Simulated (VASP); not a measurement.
Geometry relaxation, with input and output: MnF2 (part 2 of 3)

Continued. System: MnF2 (12 atoms in the cell). Method: Kohn-Sham DFT of a periodic cell, PBE, VASP PAW PBE potentials, recommended, spin-polarised (VASP 6.6.1); cutoff 600 eV, 6×6×4 k-mesh, Gaussian smearing of 0.03 eV, collinear spins. The structure derives from an entry of the Crystallography Open Database.

Geometry of the input (Å; fractional positions):
```
4.9376  0.0000  0.0000
-0.0000  4.9376  0.0000
0.0000  0.0000  6.6609
Mn 0.0000  0.0000  0.9993
Mn 0.5000  0.5000  0.2507
Mn 0.0000  0.0000  0.4993
Mn 0.5000  0.5000  0.7507
F  0.3044  0.3044  0.9991
F  0.1956  0.8044  0.2509
F  0.6956  0.6956  0.9991
F  0.8044  0.1956  0.2509
F  0.3044  0.3044  0.4991
F  0.1956  0.8044  0.7509
F  0.6956  0.6956  0.4991
F  0.8044  0.1956  0.7509
```

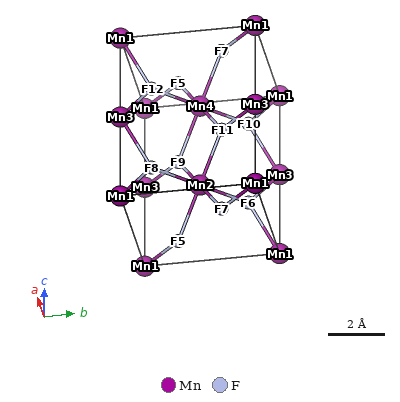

The starting structure (ball-and-stick view of the cell of the calculation, seen at an oblique angle; atoms are numbered from 1 in the order of the input).

Parts of OUTCAR, continued:
```
 -----------------------------------------------------------------------------------
      0.00000      0.00000      6.65618         0.000000     -0.000000      0.001015
      2.46880      2.46880      1.67000        -0.000000     -0.000000     -0.001015
      0.00000      0.00000      3.32571         0.000000     -0.000000      0.001015
      2.46880      2.46880      5.00047         0.000000     -0.000000     -0.001015
      1.50283      1.50283      6.65496        -0.001176     -0.001176     -0.002638
      0.96597      3.97163      1.67122         0.001176     -0.001176      0.002638
      3.43476      3.43476      6.65496         0.001176      0.001176     -0.002638
      3.97163      0.96597      1.67122        -0.001176      0.001176      0.002638
      1.50283      1.50283      3.32449        -0.001176     -0.001176     -0.002638
      0.96597      3.97163      5.00169         0.001176     -0.001176      0.002638
      3.43476      3.43476      3.32449         0.001176      0.001176     -0.002638
      3.97163      0.96597      5.00169        -0.001176      0.001176      0.002638
 -----------------------------------------------------------------------------------
    total drift:                               -0.000000     -0.000000     -0.000000

  FREE ENERGIE OF THE ION-ELECTRON SYSTEM (eV)
  ---------------------------------------------------
  free  energy   TOTEN  =       -78.8223620474 eV

  energy  without entropy=      -78.8223620474  energy(sigma->0) =      -78.82236205

--------------------------------------- Ionic step        2  -------------------------------------------

 number of electron     107.9999983 magnetization       0.0000000

 number of electron     107.9999983 magnetization      -0.0000000

 Free energy of the ion-electron system (eV)
  ---------------------------------------------------
  ext. energy  EPLUGINS =         0.00000000
  ---------------------------------------------------
  free energy    TOTEN  =       -78.82241526 eV

  energy without entropy =      -78.82241526  energy(sigma->0) =      -78.82241526

 E-fermi :   2.7760     XC(G=0):  -9.5961     alpha+bet : -8.2629

 val. band max:        2.5036238234   @ k =   0.3333   0.0000   0.5000
 cond. band min:       4.5647185084   @ k =   0.0000   0.0000   0.0000
 fundamental gap:      2.0610946850
 Fermi energy:         2.7759685285

 spin component 1

 k-point     1 :       0.0000    0.0000    0.0000
  band No.  band energies     occupation
      1     -47.1015      1.00000
      2     -47.1015      1.00000
      3     -47.0512      1.00000
      4     -47.0505      1.00000
      5     -47.0456      1.00000
      6     -47.0456      1.00000
      7     -42.1622      1.00000
      8     -42.1622      1.00000
      9     -42.1044      1.00000
     10     -42.1032      1.00000
     11     -42.0992      1.00000
     12     -42.0992      1.00000
     13     -21.3401      1.00000
     14     -20.9926      1.00000
     15     -20.9754      1.00000
     16     -20.8595      1.00000
     17     -20.8575      1.00000
     18     -20.8575      1.00000
     19     -20.7991      1.00000
     20     -20.7991      1.00000
     21      -4.7824      1.00000
     22      -3.9922      1.00000
     23      -3.7828      1.00000
     24      -3.7079      1.00000
     25      -3.5795      1.00000
     26      -3.5111      1.00000
     27      -3.3390      1.00000
     28      -3.1606      1.00000
     29      -3.1606      1.00000
     30      -3.0541      1.00000
     31      -3.0541      1.00000
     32      -2.8417      1.00000
     33      -2.8417      1.00000
     34      -2.8114      1.00000
     35      -2.6380      1.00000
     36      -2.6380      1.00000
     37      -2.2095      1.00000
     38      -2.1517      1.00000
     39      -1.9998      1.00000
     40      -1.9998      1.00000
     41      -1.9486      1.00000
     42      -1.5593      1.00000
     43      -1.5593      1.00000
     44      -1.2640      1.00000
     45       0.8066      1.00000
     46       0.8371      1.00000
     47       0.8506      1.00000
     48       1.0369      1.00000
     49       1.0369      1.00000
     50       1.2079      1.00000
     51       1.6618      1.00000
     52       2.1073      1.00000
     53       2.1073      1.00000
     54       2.3837      1.00000
     55       4.5647      0.00000
     56       5.0902      0.00000
     57       5.2231      0.00000
     58       5.3106      0.00000
     59       5.3249      0.00000
     60       5.3249      0.00000
     61       5.4476      0.00000
     62       5.9106      0.00000
     63       6.2376      0.00000
     64       6.2376      0.00000

 k-point     2 :       0.1667    0.0000    0.0000
  band No.  band energies     occupation
      1     -47.1015      1.00000
      2     -47.1015      1.00000
      3     -47.0512      1.00000
      4     -47.0506      1.00000
      5     -47.0455      1.00000
      6     -47.0455      1.00000
      7     -42.1622      1.00000
      8     -42.1622      1.00000
      9     -42.1045      1.00000
     10     -42.1035      1.00000
     11     -42.0991      1.00000
     12     -42.0990      1.00000
     13     -21.3112      1.00000
     14     -20.9851      1.00000
     15     -20.9668      1.00000
     16     -20.9074      1.00000
     17     -20.8626      1.00000
     18     -20.8483      1.00000
     19     -20.8016      1.00000
     20     -20.8001      1.00000
     21      -4.6837      1.00000
     22      -3.9541      1.00000
     23      -3.7807      1.00000
     24      -3.7752      1.00000
     25      -3.6566      1.00000
     26      -3.5515      1.00000
     27      -3.2863      1.00000
     28      -3.1773      1.00000
     29      -3.1374      1.00000
     30      -3.0507      1.00000
     31      -3.0023      1.00000
     32      -2.8998      1.00000
     33      -2.8343      1.00000
     34      -2.7655      1.00000
     35      -2.6664      1.00000
     36      -2.6444      1.00000
     37      -2.1365      1.00000
     38      -2.0939      1.00000
     39      -2.0175      1.00000
     40      -1.9798      1.00000
     41      -1.9674      1.00000
     42      -1.7609      1.00000
     43      -1.6040      1.00000
     44      -1.3134      1.00000
     45       0.8351      1.00000
     46       0.8423      1.00000
     47       0.8526      1.00000
     48       1.0095      1.00000
     49       1.0614      1.00000
     50       1.2066      1.00000
     51       1.6929      1.00000
     52       2.0335      1.00000
     53       2.1478      1.00000
     54       2.4448      1.00000
     55       4.8508      0.00000
     56       5.1137      0.00000
     57       5.2082      0.00000
     58       5.3060      0.00000
     59       5.3340      0.00000
     60       5.3541      0.00000
     61       5.4522      0.00000
     62       5.9340      0.00000
     63       6.2057      0.00000
     64       6.2633      0.00000

 k-point     3 :       0.3333    0.0000    0.0000
  band No.  band energies     occupation
      1     -47.1015      1.00000
      2     -47.1015      1.00000
      3     -47.0512      1.00000
      4     -47.0508      1.00000
      5     -47.0455      1.00000
      6     -47.0454      1.00000
      7     -42.1621      1.00000
      8     -42.1621      1.00000
      9     -42.1046      1.00000
     10     -42.1041      1.00000
     11     -42.0988      1.00000
     12     -42.0987      1.00000
     13     -21.2315      1.00000
     14     -21.0089      1.00000
     15     -20.9512      1.00000
     16     -20.9445      1.00000
     17     -20.8791      1.00000
     18     -20.8661      1.00000
     19     -20.8045      1.00000
     20     -20.8018      1.00000
     21      -4.4227      1.00000
     22      -3.9379      1.00000
     23      -3.8872      1.00000
     24      -3.8785      1.00000
     25      -3.6194      1.00000
     26      -3.5909      1.00000
     27      -3.2473      1.00000
     28      -3.2151      1.00000
     29      -3.1266      1.00000
     30      -3.0391      1.00000
     31      -2.9590      1.00000
     32      -2.9214      1.00000
     33      -2.8317      1.00000
     34      -2.7288      1.00000
     35      -2.6838      1.00000
     36      -2.5753      1.00000
     37      -2.2369      1.00000
     38      -2.1846      1.00000
     39      -2.0793      1.00000
     40      -2.0786      1.00000
     41      -1.8375      1.00000
     42      -1.8248      1.00000
     43      -1.6541      1.00000
     44      -1.4450      1.00000
     45       0.8380      1.00000
     46       0.8770      1.00000
     47       0.8776      1.00000
     48       0.9361      1.00000
     49       1.1171      1.00000
     50       1.2006      1.00000
     51       1.7538      1.00000
     52       1.9169      1.00000
     53       2.2748      1.00000
     54       2.4919      1.00000
     55       5.1537      0.00000
     56       5.1726      0.00000
     57       5.2349      0.00000
     58       5.2728      0.00000
     59       5.3971      0.00000
     60       5.4541      0.00000
     61       5.7548      0.00000
     62       5.9777      0.00000
     63       6.1519      0.00000
     64       6.3471      0.00000

 k-point     4 :       0.5000    0.0000    0.0000
  band No.  band energies     occupation
      1     -47.1015      1.00000
      2     -47.1015      1.00000
      3     -47.0511      1.00000
      4     -47.0511      1.00000
      5     -47.0454      1.00000
      6     -47.0454      1.00000
      7     -42.1621      1.00000
      8     -42.1621      1.00000
      9     -42.1045      1.00000
     10     -42.1045      1.00000
     11     -42.0986      1.00000
     12     -42.0986      1.00000
     13     -21.1204      1.00000
     14     -21.1204      1.00000
     15     -20.9311      1.00000
     16     -20.9311      1.00000
     17     -20.8894      1.00000
     18     -20.8894      1.00000
     19     -20.8040      1.00000
     20     -20.8040      1.00000
     21      -4.1167      1.00000
     22      -4.1167      1.00000
     23      -3.9349      1.00000
     24      -3.9349      1.00000
     25      -3.5516      1.00000
     26      -3.5516      1.00000
     27      -3.3166      1.00000
     28      -3.3166      1.00000
     29      -3.0553      1.00000
     30      -3.0553      1.00000
     31      -2.8464      1.00000
     32      -2.8464      1.00000
     33      -2.8004      1.00000
     34      -2.8004      1.00000
     35      -2.6184      1.00000
     36      -2.6184      1.00000
     37      -2.3896      1.00000
     38      -2.3896      1.00000
     39      -2.0947      1.00000
     40      -2.0947      1.00000
     41      -1.7446      1.00000
     42      -1.7446      1.00000
     43      -1.5921      1.00000
     44      -1.5921      1.00000
     45       0.8639      1.00000
     46       0.8639      1.00000
     47       0.8924      1.00000
     48       0.8924      1.00000
     49       1.1714      1.00000
     50       1.1714      1.00000
     51       1.8226      1.00000
     52       1.8226      1.00000
     53       2.4257      1.00000
     54       2.4257      1.00000
     55       5.1721      0.00000
     56       5.1721      0.00000
     57       5.2563      0.00000
     58       5.2563      0.00000
     59       5.4359      0.00000
     60       5.4359      0.00000
     61       6.0255      0.00000
     62       6.0255      0.00000
     63       6.4243      0.00000
     64       6.4243      0.00000

 k-point     5 :       0.1667    0.1667    0.0000
  band No.  band energies     occupation
      1     -47.1015      1.00000
      2     -47.1015      1.00000
      3     -47.0512      1.00000
      4     -47.0506      1.00000
      5     -47.0456      1.00000
      6     -47.0454      1.00000
      7     -42.1622      1.00000
      8     -42.1621      1.00000
      9     -42.1046      1.00000
     10     -42.1036      1.00000
     11     -42.0992      1.00000
     12     -42.0987      1.00000
     13     -21.2849      1.00000
     14     -20.9833      1.00000
     15     -20.9575      1.00000
     16     -20.9280      1.00000
     17     -20.8635      1.00000
     18     -20.8617      1.00000
     19     -20.8053      1.00000
     20     -20.8000      1.00000
     21      -4.6184      1.00000
     22      -3.9932      1.00000
     23      -3.9052      1.00000
     24      -3.7107      1.00000
     25      -3.6159      1.00000
     26      -3.5524      1.00000
     27      -3.3079      1.00000
     28      -3.2315      1.00000
     29      -3.1376      1.00000
     30      -3.1268      1.00000
     31      -3.0059      1.00000
     32      -2.8474      1.00000
     33      -2.7497      1.00000
     34      -2.7437      1.00000
     35      -2.6577      1.00000
     36      -2.6279      1.00000
     37      -2.0864      1.00000
     38      -2.0718      1.00000
     39      -2.0263      1.00000
     40      -1.9991      1.00000
     41      -1.9000      1.00000
     42      -1.8895      1.00000
     43      -1.6394      1.00000
     44      -1.3629      1.00000
     45       0.8232      1.00000
     46       0.8404      1.00000
     47       0.8757      1.00000
     48       1.0204      1.00000
     49       1.0550      1.00000
     50       1.1971      1.00000
     51       1.7065      1.00000
     52       2.0523      1.00000
     53       2.1044      1.00000
     54       2.4754      1.00000
     55       5.0656      0.00000
     56       5.1309      0.00000
     57       5.1988      0.00000
     58       5.3231      0.00000
     59       5.3414      0.00000
     60       5.3821      0.00000
     61       5.4538      0.00000
     62       5.9799      0.00000
     63       6.2154      0.00000
     64       6.2317      0.00000

 [... the levels of 18 k-points are left out ...]

 k-point    24 :       0.5000    0.0000    0.5000
  band No.  band energies     occupation
      1     -47.1015      1.00000
      2     -47.1015      1.00000
      3     -47.0511      1.00000
      4     -47.0511      1.00000
      5     -47.0454      1.00000
      6     -47.0454      1.00000
      7     -42.1621      1.00000
      8     -42.1621      1.00000
      9     -42.1046      1.00000
     10     -42.1046      1.00000
     11     -42.0986      1.00000
     12     -42.0986      1.00000
     13     -21.0644      1.00000
     14     -21.0644      1.00000
     15     -21.0184      1.00000
     16     -21.0184      1.00000
     17     -20.8538      1.00000
     18     -20.8538      1.00000
     19     -20.8090      1.00000
     20     -20.8090      1.00000
     21      -3.9455      1.00000
     22      -3.9455      1.00000
     23      -3.8110      1.00000
     24      -3.8110      1.00000
     25      -3.5086      1.00000
     26      -3.5086      1.00000
     27      -3.3456      1.00000
     28      -3.3456      1.00000
     29      -3.2975      1.00000
     30      -3.2975      1.00000
     31      -3.0263      1.00000
     32      -3.0263      1.00000
     33      -2.8771      1.00000
     34      -2.8771      1.00000
     35      -2.6440      1.00000
     36      -2.6440      1.00000
     37      -2.2613      1.00000
     38      -2.2613      1.00000
     39      -2.1053      1.00000
     40      -2.1053      1.00000
     41      -1.6507      1.00000
     42      -1.6507      1.00000
     43      -1.6362      1.00000
     44      -1.6362      1.00000
     45       0.8823      1.00000
     46       0.8823      1.00000
     47       0.9381      1.00000
     48       0.9381      1.00000
     49       1.1499      1.00000
     50       1.1499      1.00000
     51       1.7977      1.00000
     52       1.7977      1.00000
     53       2.4105      1.00000
     54       2.4105      1.00000
     55       5.1793      0.00000
     56       5.1793      0.00000
     57       5.2585      0.00000
     58       5.2585      0.00000
     59       5.4383      0.00000
     60       5.4383      0.00000
     61       5.9102      0.00000
     62       5.9102      0.00000
     63       6.4009      0.00000
     64       6.4009      0.00000

 [... further k-points ...]

 spin component 2

 k-point     1 :       0.0000    0.0000    0.0000
  band No.  band energies     occupation
      1     -47.1015      1.00000
      2     -47.1015      1.00000
      3     -47.0512      1.00000
      4     -47.0505      1.00000
      5     -47.0456      1.00000
      6     -47.0456      1.00000
      7     -42.1622      1.00000
      8     -42.1622      1.00000
      9     -42.1044      1.00000
     10     -42.1032      1.00000
     11     -42.0992      1.00000
     12     -42.0992      1.00000
     13     -21.3401      1.00000
     14     -20.9926      1.00000
     15     -20.9754      1.00000
     16     -20.8595      1.00000
     17     -20.8575      1.00000
     18     -20.8575      1.00000
     19     -20.7991      1.00000
     20     -20.7991      1.00000
     21      -4.7824      1.00000
     22      -3.9922      1.00000
     23      -3.7828      1.00000
     24      -3.7079      1.00000
     25      -3.5795      1.00000
     26      -3.5111      1.00000
     27      -3.3390      1.00000
     28      -3.1606      1.00000
     29      -3.1606      1.00000
     30      -3.0541      1.00000
     31      -3.0541      1.00000
     32      -2.8417      1.00000
     33      -2.8417      1.00000
     34      -2.8114      1.00000
     35      -2.6380      1.00000
     36      -2.6380      1.00000
     37      -2.2095      1.00000
     38      -2.1517      1.00000
     39      -1.9998      1.00000
     40      -1.9998      1.00000
     41      -1.9486      1.00000
     42      -1.5593      1.00000
     43      -1.5593      1.00000
     44      -1.2640      1.00000
     45       0.8066      1.00000
     46       0.8371      1.00000
     47       0.8506      1.00000
     48       1.0369      1.00000
     49       1.0369      1.00000
     50       1.2079      1.00000
     51       1.6618      1.00000
     52       2.1073      1.00000
     53       2.1073      1.00000
     54       2.3837      1.00000
     55       4.5647      0.00000
     56       5.0902      0.00000
     57       5.2231      0.00000
     58       5.3106      0.00000
     59       5.3249      0.00000
     60       5.3249      0.00000
     61       5.4476      0.00000
     62       5.9106      0.00000
     63       6.2376      0.00000
     64       6.2376      0.00000
```

Time and hardware: the PBE cell relaxation behind this (12 atoms in its input) took 6.1 min of wall time on 4 MPI ranks of Intel Xeon Platinum 8488C (Sapphire Rapids). Launch command: `mpirun -np 4 vasp_std > vasp.out`. The host was shared with other jobs, which can slow a run.
